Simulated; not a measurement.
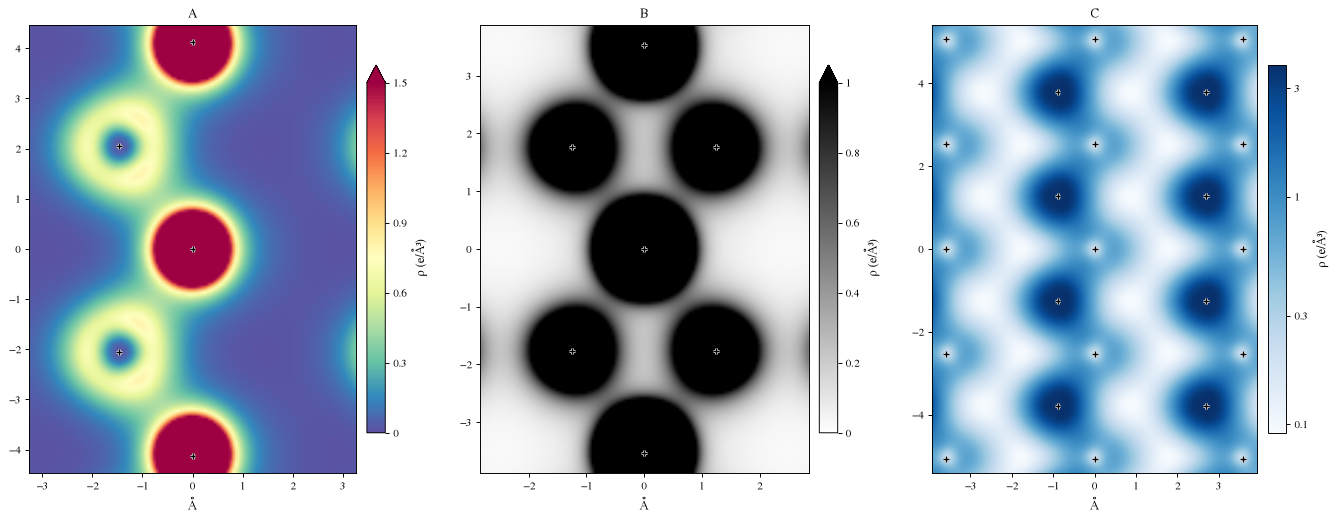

The valence pseudo-density of 3 systems, each on a plane through atoms (crosses mark nuclei in the plane).

Theory: DFT LDA, scalar-relativistic, plane waves, PAW.

System 1: BN, the (011) plane of the conventional cell. Space group F-43m; a cell that goes back to a database of computed crystals (as listed there, or changed since), not necessarily the ambient phase.

```yaml
crystal:
  lattice:
    - [3.58055, 0.00000, 0.00000]
    - [0.00000, 0.00000, -3.58055]
    - [0.00000, 3.58055, 0.00000]
  atoms:
    - { symbol: B, position: [0.50000, 0.50000, 0.00000] }
    - { symbol: B, position: [0.00000, 0.50000, 0.50000] }
    - { symbol: B, position: [0.00000, 0.00000, 0.00000] }
    - { symbol: B, position: [0.50000, 0.00000, 0.50000] }
    - { symbol: N, position: [0.75000, 0.75000, 0.25000] }
    - { symbol: N, position: [0.25000, 0.75000, 0.75000] }
    - { symbol: N, position: [0.25000, 0.25000, 0.25000] }
    - { symbol: N, position: [0.75000, 0.25000, 0.75000] }
```

System 2: HfO2, the (101) plane of the conventional cell. Space group Fm-3m.

System 3: InP, the (101) plane of the conventional cell. Space group F-43m.

```
CELL_PARAMETERS angstrom
5.82709 0.00000 0.00000
0.00000 0.00000 -5.82709
0.00000 5.82709 0.00000
ATOMIC_POSITIONS crystal
In 0.50000 0.50000 0.00000
In 0.00000 0.50000 0.50000
In 0.00000 0.00000 0.00000
In 0.50000 0.00000 0.50000
P 0.75000 0.75000 0.25000
P 0.25000 0.75000 0.75000
P 0.25000 0.25000 0.25000
P 0.75000 0.25000 0.75000
```

**Match each panel to its system.**

Panel A is system 3, InP: the plane holds In and P. In–P (2.52 Å): ρ at the midpoint is about 0.46 e/Å³. Panel B is system 2, HfO2: the plane holds Hf and O. Hf–O (2.17 Å): the density is about 0.63 e/Å³ at the midpoint. Panel C is system 1, BN: the plane holds B and N. B–N (1.55 Å): the density is about 1.5 e/Å³ at the midpoint.

Cost: 3 timed runs behind this (LDA cell relaxation; inputs of 2 to 3 atoms) took 4.2 to 27 s of wall time each, on one thread of Arm Neoverse N1. Launch command of the longest: `dft run input.yaml --threads 1 --pin off --max-ram 1228MiB --backend cpu --events-out ev --progress --plain --runs-dir out`. The hosts were shared, and the program was a development build.
